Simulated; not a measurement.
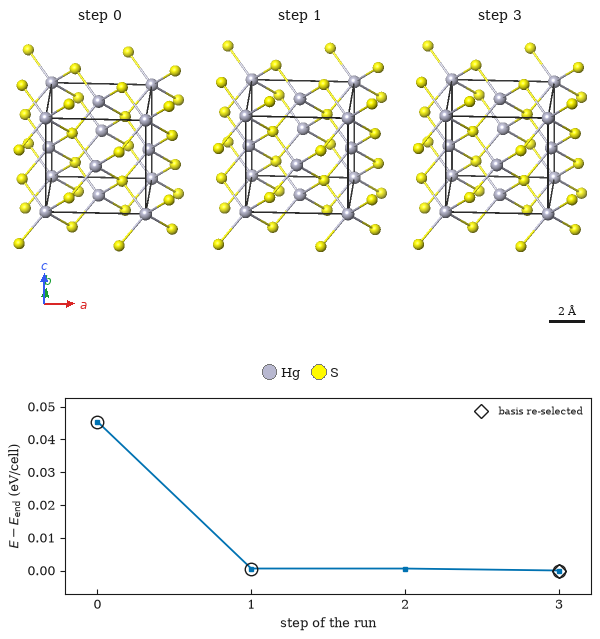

Frames of a relaxation of crystalline HgS (set up in F-43m), marked on the history of the run. The picture is a ball-and-stick view of the conventional cell (4 times the calculation's cell), seen from a free direction. Lengths and directions refer to the drawn axes.

Method: DFT PBE, scalar-relativistic, plane waves, PAW.

Input
```yaml
crystal:
  lattice:
    - [0.0, 2.92585, 2.92585]
    - [2.92585, 0.0, 2.92585]
    - [2.92585, 2.92585, 0.0]
  atoms:
    - { symbol: Hg, position: [0.0, 0.0, 0.0] }
    - { symbol: S, position: [0.25, 0.25, 0.25] }
basis:
  ecutwfc: 420
kpoints:
  mp_grid: { grid: [12, 12, 12] }
hamiltonian:
  xc: pbe
scf:
  occupations: { method: gaussian, width: 0.1 }
output:
  forces: true
  stress: true
  eigenvalues: true
relax:
  adjacent_minimum: "off"
  f_tol: 0.005
  max_steps: 80
  cell: { stress_tol: 0.05 }
```

Launched with:
```bash
dft run input.yaml --threads 1 --pin off --max-ram 2560MiB --backend cpu --events-out ev --progress --plain --runs-dir out
```

> Describe the path.

After 2 accepted moves (3 points after the start) the energy has fallen by 45.4 meV per cell of the calculation. All forces vanish by symmetry, so only the cell relaxes. The pressure goes from 4.25 to 0.00 GPa. The SCF was repeated once at an unchanged geometry on a basis and grid sized afresh for the cell, which shifted the energy by 0.6 meV per cell of the calculation at most. The atoms keep their places relative to the cell (all moves are under 0.005 Å). The drawn cell changes as follows: a = b = c 5.852 → 5.991 Å (+2.4 %); the volume changes by +7.3 %. Near-neighbour distances that change, for instance: Hg1–S2 2.534 → 2.594 Å. The space group stays F-43m (No. 216). Cost: 23 s on 1 thread of Arm Neoverse V1, with other jobs on the host, peak memory 0.37 GiB. Energy changes below include the shifts from bases selected anew. From step 0 to 1: volume +7.2 %, energy −44.8 meV per cell of the calculation. From step 1 to 3: volume +0.1 %, energy −0.6 meV per cell of the calculation.

```csv
step,"E − E(0), meV/atom","pressure, GPa","volume, Å³/atom",note
0,0.00,4.25,25.047,
1,-22.41,0.08,26.846,
2,-22.42,0.01,26.884,
3,-22.72,0.00,26.884,"same geometry, new basis"
```
